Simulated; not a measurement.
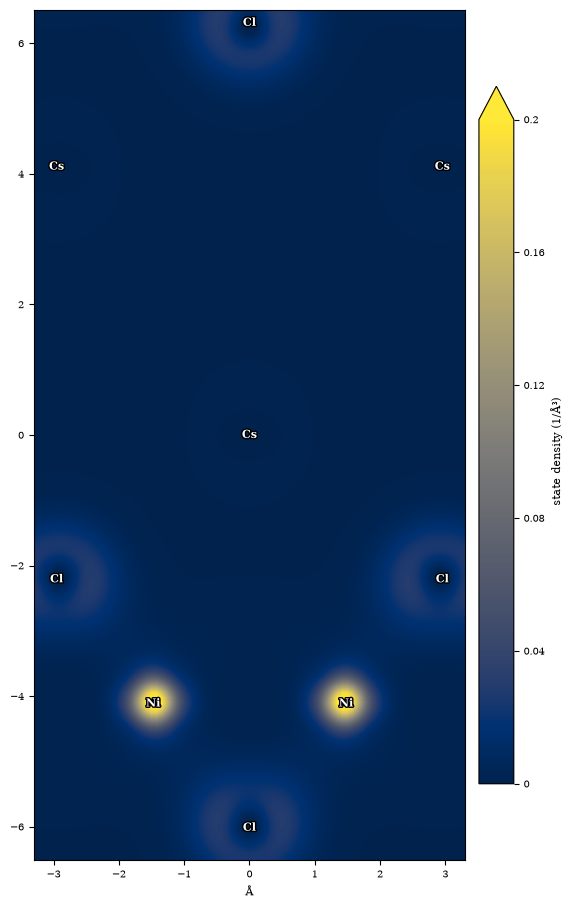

Figure 1: CsNiCl3. Density of the Kohn–Sham states from −3.5 to −1.8 eV about the valence-band maximum (the middle third of the upper valence band), scaled to one electron a cell: a map on the (110) plane of the conventional cell.

Space group P6_3/mmc; spin-polarised. Net moment 4.0 μB in the 10-atom cell of the calculation; other magnetic orders weren't tried.

Theory: DFT PBE, scalar-relativistic, plane waves, PAW.

Core electrons are frozen (PAW), so the fields are smoothed inside the atomic spheres.

Which atoms and orbitals make up these states?

Answer. Löwdin projections on the PAW files' atomic orbitals give Cl 3p (80 %) and Ni 3d (15 %).
In space (atomic cells sized by Bader volumes) the density divides as Cl about 80 %, Ni about 15 % and Cs little.
Its net spin polarisation is −15 % (up less down).

Run times: of two timed runs behind this (inputs of 10 atoms), the shorter needed 51 s of wall time and the longer 3.1 min, on 2 threads of Intel Xeon at 2.5 GHz (Skylake/Cascade Lake). The hosts were shared with other jobs. The program was a development build.
